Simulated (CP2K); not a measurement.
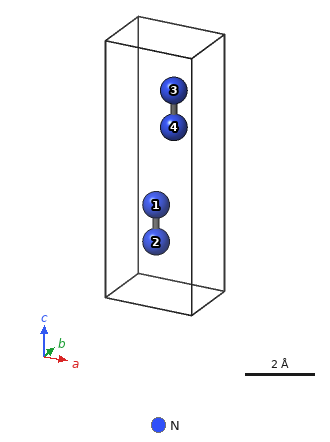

Figure 1. The input geometry (ball-and-stick view of the cell of the calculation, seen slightly off an axis; atoms are numbered from 1 in the order of the input).

# Run report: N, single-point calculation

N (P6₃/mmc, 4 atoms in the cell), computed with with the settings of its input (CP2K 2026.2).

The structure derives from a Materials Project entry. The geometry comes from this level: r2scan-rvv10. It belongs to a series of runs on one base structure; here: KPOINTS = 4x4x4.

**The input**
```
&GLOBAL
 PROJECT run
 RUN_TYPE ENERGY_FORCE
 PRINT_LEVEL LOW
&END GLOBAL
&FORCE_EVAL
 METHOD QS
 STRESS_TENSOR ANALYTICAL
 &DFT
  BASIS_SET_FILE_NAME BASIS_MOLOPT
  POTENTIAL_FILE_NAME GTH_POTENTIALS
  &QS
   EXTRAPOLATION USE_GUESS
  &END QS
  &MGRID
   CUTOFF 500
   REL_CUTOFF 50
  &END MGRID
  &XC
   &XC_FUNCTIONAL PBE
   &END XC_FUNCTIONAL
  &END XC
  &KPOINTS
   SCHEME MONKHORST-PACK 4 4 4
   SYMMETRY F
   FULL_GRID F
  &END KPOINTS
  &SCF
   ADDED_MOS 10
   EPS_SCF 1e-6
   MAX_SCF 80
   &DIAGONALIZATION
   &END DIAGONALIZATION
   &MIXING
    METHOD BROYDEN_MIXING
    ALPHA 0.3
   &END MIXING
   &SMEAR
    METHOD FERMI_DIRAC
    ELECTRONIC_TEMPERATURE [K] 232
   &END SMEAR
   &PRINT
    &ITERATION_INFO
    &END ITERATION_INFO
   &END PRINT
  &END SCF
  &PRINT
   &BAND_STRUCTURE
    FILE_NAME bands.bs
    ADDED_MOS 6
    &KPOINT_SET
     UNITS B_VECTOR
     SPECIAL_POINT 0.00000000 0.00000000 0.00000000
     NPOINTS 0
    &END KPOINT_SET
    &KPOINT_SET
     UNITS B_VECTOR
     SPECIAL_POINT 0.50000000 0.00000000 0.00000000
     NPOINTS 0
    &END KPOINT_SET
    &KPOINT_SET
     UNITS B_VECTOR
     SPECIAL_POINT 0.33333333 0.33333333 0.00000000
     NPOINTS 0
    &END KPOINT_SET
    &KPOINT_SET
     UNITS B_VECTOR
     SPECIAL_POINT 0.00000000 0.00000000 0.50000000
     NPOINTS 0
    &END KPOINT_SET
    &KPOINT_SET
     UNITS B_VECTOR
     SPECIAL_POINT 0.50000000 0.00000000 0.50000000
     NPOINTS 0
    &END KPOINT_SET
    &KPOINT_SET
     UNITS B_VECTOR
     SPECIAL_POINT 0.33333333 0.33333333 0.50000000
     NPOINTS 0
    &END KPOINT_SET
    &KPOINT_SET
     UNITS B_VECTOR
     SPECIAL_POINT 0.14583300 0.16666700 0.00000000
     NPOINTS 0
    &END KPOINT_SET
    &KPOINT_SET
     UNITS B_VECTOR
     SPECIAL_POINT 0.00000000 0.50000000 0.00000000
     NPOINTS 0
    &END KPOINT_SET
   &END BAND_STRUCTURE
  &END PRINT
 &END DFT
 &SUBSYS
  &CELL
   A 3.58042022 0.00000000 0.00000000
   B -1.79021011 3.10073487 0.00000000
   C 0.00000000 0.00000000 7.64151398
  &END CELL
  &COORD
   SCALED
   N 0.33333333 0.66666667 0.32157079
   N 0.33333333 0.66666667 0.17842921
   N 0.66666667 0.33333333 0.82157079
   N 0.66666667 0.33333333 0.67842921
  &END COORD
  &KIND N
   BASIS_SET SZV-MOLOPT-SR-GTH
   POTENTIAL GTH-PBE
  &END KIND
 &END SUBSYS
 &PRINT
  &STRESS_TENSOR
  &END STRESS_TENSOR
  &FORCES
  &END FORCES
 &END PRINT
&END FORCE_EVAL
```

Hardware: 2 threads of Arm Neoverse V2, 24 GiB of memory available, shared host.

Command:
```bash
cp2k.psmp -i run.inp
```

**Log**
```
rr4vjl

 CP2K| version string:                                       CP2K version 2026.2
 CP2K|            -lib tblite libvori libbqb
 CP2K| Input file name                                                   run.inp

 GLOBAL| Force Environment number                                              1
 GLOBAL| Cholesky decomposition library                                ScaLAPACK
 GLOBAL| Direct generalized diagonalization requested                          F
 GLOBAL| Matrix multiplication library                                 ScaLAPACK

 GENERATE|  Preliminary Number of Bonds generated:                             0
 GENERATE|  Achieved consistency in connectivity generation.

 *******************************************************************************
 *******************************************************************************
 **                                                                           **
 **     #####                         ##              ##                      **
 **    ##   ##            ##          ##              ##                      **
 **   ##     ##                       ##            ######                    **
 **   ##     ##  ##   ##  ##   #####  ##  ##   ####   ##    #####    #####    **
 **   ##     ##  ##   ##  ##  ##      ## ##   ##      ##   ##   ##  ##   ##   **
 **   ##  ## ##  ##   ##  ##  ##      ####     ###    ##   ######   ######    **
 **    ##  ###   ##   ##  ##  ##      ## ##      ##   ##   ##       ##        **
 **     #######   #####   ##   #####  ##  ##  ####    ##    #####   ##        **
 **           ##                                                    ##        **
 **                                                                           **
 **                                                ... make the atoms dance   **
 **                                                                           **
 **                      J. Chem. Phys. 152, 194103 (2020)                    **
 **                                                                           **
 *******************************************************************************

 *** available. The full set of unoccupied MOs will be used. Use           ***
 *** 'ADDED_MOS -1' to always use all available MOs and to get rid of this ***
 *** warning.                                                              ***

 TOTAL NUMBERS AND MAXIMUM NUMBERS

  Total number of            - Atomic kinds:                                   1
                             - Atoms:                                          4
                             - Shell sets:                                     4
                             - Shells:                                         8
                             - Primitive Cartesian functions:                 20
                             - Cartesian basis functions:                     16
                             - Spherical basis functions:                     16

  Maximum angular momentum of- Orbital basis functions:                        1
                             - Local part of the GTH pseudopotential:          2
                             - Non-local part of the GTH pseudopotential:      0

 SCF PARAMETERS         Density guess:                                    ATOMIC
                        --------------------------------------------------------
                        max_scf:                                              80
                        max_scf_history:                                       0
                        max_diis:                                              4
                        --------------------------------------------------------
                        eps_scf:                                        1.00E-06
                        eps_scf_history:                                0.00E+00
                        eps_diis:                                       1.00E-01
                        eps_eigval:                                     1.00E-05
                        --------------------------------------------------------
                        level_shift [a.u.]:                             0.000000
                        added MOs                                         6    0
                        --------------------------------------------------------
                        Mixing method:                            BROYDEN_MIXING
                                                charge density mixing in g-space
                        --------------------------------------------------------
                        Smear method:                                FERMI_DIRAC
                        Electronic temperature [K]:                        232.0
                        Electronic temperature [a.u.]:                  7.35E-04
                        Accuracy threshold:                             1.00E-10
                        --------------------------------------------------------
                        No outer SCF

 Extrapolation method: initial_guess

 Number of electrons:                                                         20
 Number of occupied orbitals:                                                 10
 Number of molecular orbitals:                                                16

 Number of orbital functions:                                                 16
 Number of independent orbital functions:                                     16

 SCF WAVEFUNCTION OPTIMIZATION

  ------------------------------------------------------------------------------
     1 NoMix/Diag. 0.30E+00    0.2     0.75848783       -39.1925866946 -3.92E+01
     2 Broy./Diag. 0.30E+00    0.2     0.03600271       -40.7811710051 -1.59E+00
     3 Broy./Diag. 0.30E+00    0.2     0.09621480       -39.5702343804  1.21E+00
     4 Broy./Diag. 0.30E+00    0.2     0.00121211       -39.5116974965  5.85E-02
     5 Broy./Diag. 0.30E+00    0.2     0.00456192       -39.3992923160  1.12E-01
     6 Broy./Diag. 0.30E+00    0.2     0.00003182       -39.3984963803  7.96E-04
     7 Broy./Diag. 0.30E+00    0.2     0.00006080       -39.4007450613 -2.25E-03
     8 Broy./Diag. 0.30E+00    0.2     0.00000108       -39.4008067657 -6.17E-05
     9 Broy./Diag. 0.30E+00    0.2     0.00000160       -39.4009870253 -1.80E-04
    10 Broy./Diag. 0.30E+00    0.2     0.00000010       -39.4009892983 -2.27E-06

  *** SCF run converged in    10 steps ***

  Electronic density on regular grids:        -19.9999999895        0.0000000105
  Core density on regular grids:               19.9999999992       -0.0000000008
  Total charge density on r-space grids:        0.0000000097
  Total charge density g-space grids:           0.0000000097

  Overlap energy of the core charge distribution:               0.00000629147169
  Self energy of the core charge distribution:                -99.40247535898159
  Core Hamiltonian energy:                                     28.01229087604337
  Hartree energy:                                              41.73568548278934
  Exchange-correlation energy:                                 -9.74649658960511
  Electronic entropic energy:                                  -0.00000000000000
  Fermi energy:                                                -0.03466621614480

  Total energy:                                               -39.40098929828230
  Total energy (extrapolated to T->0):                        -39.40098929828230

 KPOINTS| Band Structure Calculation
 KPOINTS| Number of k-point sets                                               8
 KPOINTS| Number of added MOs/bands                                            6
 KPOINTS| Number of k-points in set    1                                       1
 KPOINTS| In units of b-vector [2pi/Bohr]
 KPOINTS| Special point     1 not specifi     0.000000     0.000000     0.000000
 KPOINTS| Time for k-point line                                            0.001
 KPOINTS| Number of k-points in set    2                                       1
 KPOINTS| In units of b-vector [2pi/Bohr]
 KPOINTS| Special point     1 not specifi     0.500000     0.000000     0.000000
 KPOINTS| Time for k-point line                                            0.001
 KPOINTS| Number of k-points in set    3                                       1
 KPOINTS| In units of b-vector [2pi/Bohr]
 KPOINTS| Special point     1 not specifi     0.333333     0.333333     0.000000
 KPOINTS| Time for k-point line                                            0.001
 KPOINTS| Number of k-points in set    4                                       1
 KPOINTS| In units of b-vector [2pi/Bohr]
 KPOINTS| Special point     1 not specifi     0.000000     0.000000     0.500000
 KPOINTS| Time for k-point line                                            0.001
 KPOINTS| Number of k-points in set    5                                       1
 KPOINTS| In units of b-vector [2pi/Bohr]
 KPOINTS| Special point     1 not specifi     0.500000     0.000000     0.500000
 KPOINTS| Time for k-point line                                            0.001
 KPOINTS| Number of k-points in set    6                                       1
 KPOINTS| In units of b-vector [2pi/Bohr]
 KPOINTS| Special point     1 not specifi     0.333333     0.333333     0.500000
 KPOINTS| Time for k-point line                                            0.001
 KPOINTS| Number of k-points in set    7                                       1
 KPOINTS| In units of b-vector [2pi/Bohr]
 KPOINTS| Special point     1 not specifi     0.145833     0.166667     0.000000
 KPOINTS| Time for k-point line                                            0.001
 KPOINTS| Number of k-points in set    8                                       1
 KPOINTS| In units of b-vector [2pi/Bohr]
 KPOINTS| Special point     1 not specifi     0.000000     0.500000     0.000000
 KPOINTS| Time for k-point line                                            0.001

 ENERGY| Total FORCE_EVAL ( QS ) energy [hartree]            -39.400992678679401

 FORCES| Atomic forces [hartree/bohr]
 FORCES|   Atom     x               y               z               |f|
 FORCES|      1 -6.01644709E-09  3.47558215E-09  3.83390189E-01   3.83390189E-01
 FORCES|      2 -6.01644640E-09  3.47558723E-09 -3.83390189E-01   3.83390189E-01
 FORCES|      3  6.01644315E-09 -3.47560437E-09  3.83390189E-01   3.83390189E-01
 FORCES|      4  6.01644779E-09 -3.47559947E-09 -3.83390189E-01   3.83390189E-01
 FORCES| Sum    -2.54760457E-15 -3.44601898E-14 -8.88178420E-15
 FORCES| Total atomic force                                       3.56774587E-14

 STRESS| Analytical stress tensor [bar]
 STRESS|                        x                   y                   z
 STRESS|      x        4.90514384267E+03   2.62186753138E+00   1.04505030077E-08
 STRESS|      y        2.62186753138E+00   4.90817128569E+03   1.85767033072E-08
 STRESS|      z        1.04505030077E-08   1.85767033072E-08   8.16258125687E+05
 STRESS| 1/3 Trace                                             2.75357146938E+05
 STRESS| Determinant                                           1.96516423459E+13

 STRESS| Eigenvectors and eigenvalues of the analytical stress tensor [bar]
 STRESS|                        1                   2                   3
 STRESS| Eigenvalues   4.90363009954E+03   4.90968502882E+03   8.16258125687E+05
 STRESS|      x           0.866024372617      0.500001786030      0.000000000000
 STRESS|      y          -0.500001786030      0.866024372617      0.000000000000
 STRESS|      z           0.000000000000     -0.000000000000      1.000000000000
```

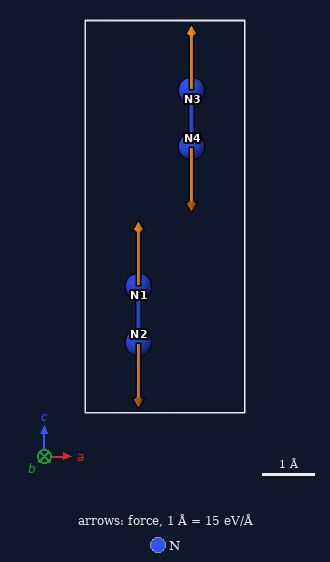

Figure 2. Forces on the atoms as orange arrows (ball-and-stick view of the cell of the calculation, along the b axis; atoms are numbered from 1 in the order of the input). The largest act on all 4 N atoms (19.71 eV/Å). The geometry is not a stationary point of this energy.

**Summary**

```json
{"quantity": "outcome", "value": "converged"}
{"quantity": "space group (tolerance 0.01 Å)", "value": "P6₃/mmc (194)"}
{"quantity": "electrons treated", "value": "20"}
{"quantity": "free energy", "value": "−1072.1556 eV"}
{"quantity": "band gap", "value": "6.19 eV"}
{"quantity": "pressure", "value": "27.54 GPa"}
{"quantity": "largest force (length of the vector)", "value": "19.715 eV/Å"}
{"quantity": "wall time", "value": "2.7 s (CPU time 4.7 s)"}
{"quantity": "peak memory", "value": "0.31 GiB"}
```

**Notes**

Settings noted for this run: KPOINTS = 4x4x4.
